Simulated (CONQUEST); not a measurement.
# ScB₂: 7 runs along one coordinate

System: ScB₂ (P6/mmm, 6 atoms in the cell).
Method: Kohn-Sham DFT of a periodic cell, PBE, PseudoDojo NC PBE, no spin polarisation (CONQUEST 1.3).

The 7 runs differ only in the geometry, by an even scaling of the cell at fixed fractional positions. The structure derives from an entry of the Crystallography Open Database.

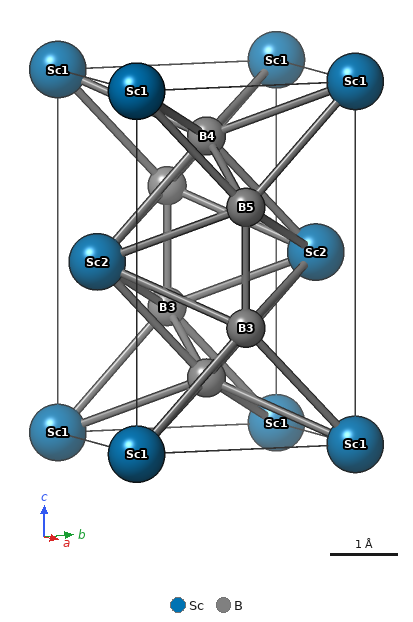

Figure 1. The structure of run 4 (ball-and-stick view of the cell of the calculation, seen slightly off an axis; atoms are numbered from 1 in the order of the input).

### Input of run 4
```
IO.Title ScB2
IO.Coordinates coords.dat
IO.FractionalAtomicCoords T
IO.Iprint 2
IO.Iprint_init 1
General.NumberOfSpecies 2
General.PseudopotentialType hamann
AtomMove.TypeOfRun static
AtomMove.FullStress T
Grid.PointsAlongX 36
Grid.PointsAlongY 40
Grid.PointsAlongZ 60
DM.SolutionMethod diagon
Diag.MPMesh T
Diag.GammaCentred T
Diag.MPMeshX 8
Diag.MPMeshY 8
Diag.MPMeshZ 5
Diag.kT 0.00183747
minE.SCTolerance 1e-6
SC.MaxIters 100
IO.AtomChargeOutput T
%block ChemicalSpeciesLabel
1 44.960 Sc
2 10.810 B
%endblock
```

Command:
```bash
OMP_NUM_THREADS=1 Conquest
```

Lattice vectors (Å) and fractional positions of run 4:
```
   3.150000    0.000000    0.000000
   0.000000    3.520000    0.000000
   0.000000    0.000000    5.455960
Sc  0.000000  0.000000  0.000000
Sc  0.500000  0.000000  0.500000
B   0.000000  0.500000  0.333333
B   0.500000  0.500000  0.833333
B   0.000000  0.500000  0.666667
B   0.500000  0.500000  0.166667
```

Run 6 has the same physical settings and fractional positions; its lattice vectors (Å) are:
```
   3.191452    0.000000    0.000000
   0.000000    3.566321    0.000000
   0.000000    0.000000    5.527757
```

### Results, with one run withheld

| run | volume per atom (Å³) | free energy per atom, from the lowest run given (meV) | pressure (GPa) |
| --- | --- | --- | --- |
| 1 | 9.478 | 24.09 | 13.46 |
| 2 | 9.679 | 10.25 | 8.66 |
| 3 | 9.881 | 2.44 | 3.92 |
| 4 | 10.083 | 0.00 | 0.04 |
| 5 | 10.284 | 2.40 | −3.60 |
| 6 | 10.486 | ? | ? |
| 7 | 10.688 | 19.81 | −9.98 |

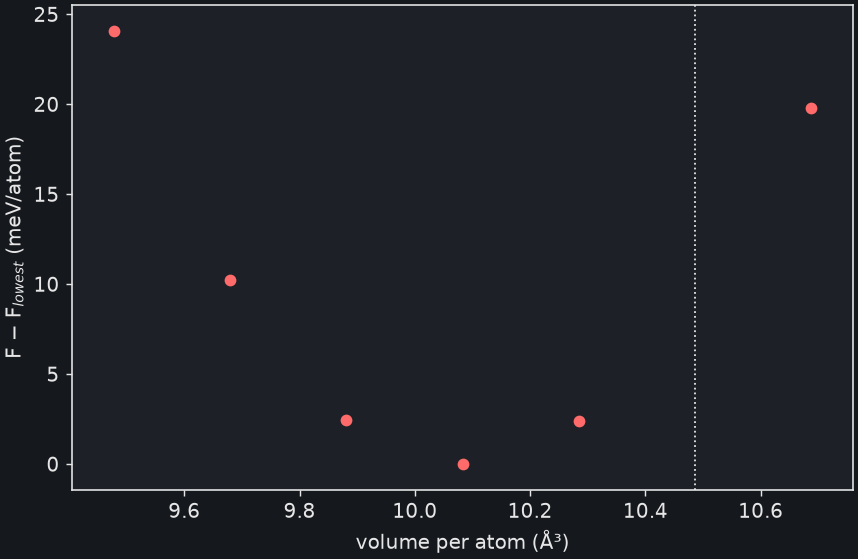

Figure 2. Free energy per atom of the runs given; the dotted line marks run 6.

Estimate the energy of run 6 from the others.

A cubic polynomial in V^(−2/3) (the Birch–Murnaghan form), fitted to the 6 runs given, misses them by at most 0.02 meV per atom. With x = V^(−2/3) − 0.21541 Å⁻², it reads F = 0.35534 + 650.56 x + 2.974e+05 x² + 3.5662e+05 x³ (meV per atom). At run 6 it gives 9.16 meV per atom, and the run itself gives 9.08. The slope of the fit gives a pressure −dF/dV of −6.96 GPa there, and the run prints −7.06 GPa. The two needn't agree exactly: the fit is approximate, and the printed stress carries an error of its own. The fit has its minimum at 10.079 Å³ per atom, where V d²F/dV² gives 192 GPa. Cell shape and fractional positions are held, so this is the stiffness under even scaling; the relaxed bulk modulus wasn't computed.

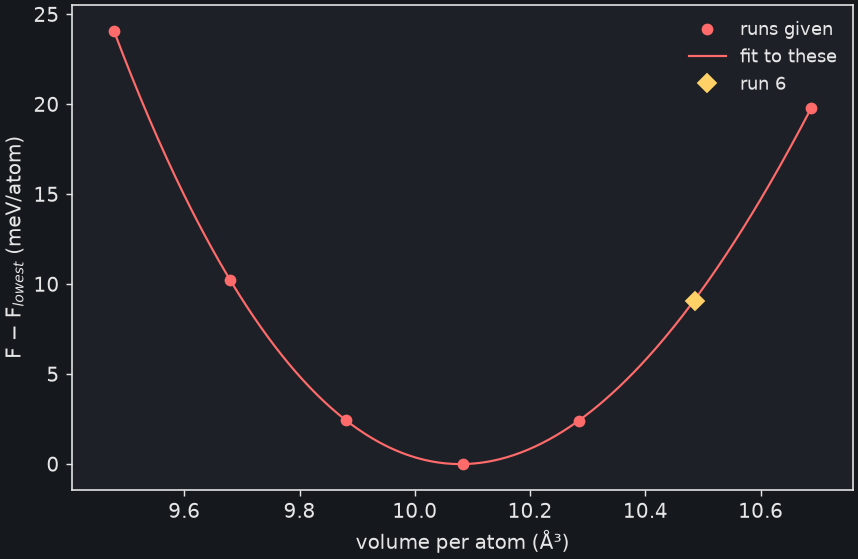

Figure 3. The fit and the withheld run.

### Some lines of the output (run 6)
```
[...]
          DFT Total Energy                 :      -108.699457978608137 Ha
          Free Energy (E-TS)               :      -108.701607867116209 Ha
          DFT Total Energy                 :      -108.700143708410053 Ha
          Free Energy (E-TS)               :      -108.701339753520671 Ha
          DFT Total Energy                 :      -108.700759946238747 Ha
          Free Energy (E-TS)               :      -108.701334600291631 Ha
          DFT Total Energy                 :      -108.700772304515397 Ha
          Free Energy (E-TS)               :      -108.701334786327607 Ha
          DFT Total Energy                 :      -108.700772834233561 Ha
          Free Energy (E-TS)               :      -108.701334615361333 Ha
          DFT Total Energy                 :      -108.700772639925873 Ha
      | Free Energy as E-TS      =      -108.701334615361333 Ha
      |* DFT total energy        =      -108.700772639925873 Ha
    force: Average pressure:     -7.05888832 GPa
```

Notes: With a small basis of atomic orbitals these values can differ much from converged plane-wave results.

Cost: 7 timed runs behind this (PBE equation of state) needed 2.5 to 2.9 min of wall time each (median 2.7 min), on one thread of AMD EPYC 9R14 (Zen 4). The hosts were shared with other jobs, which can slow a run.
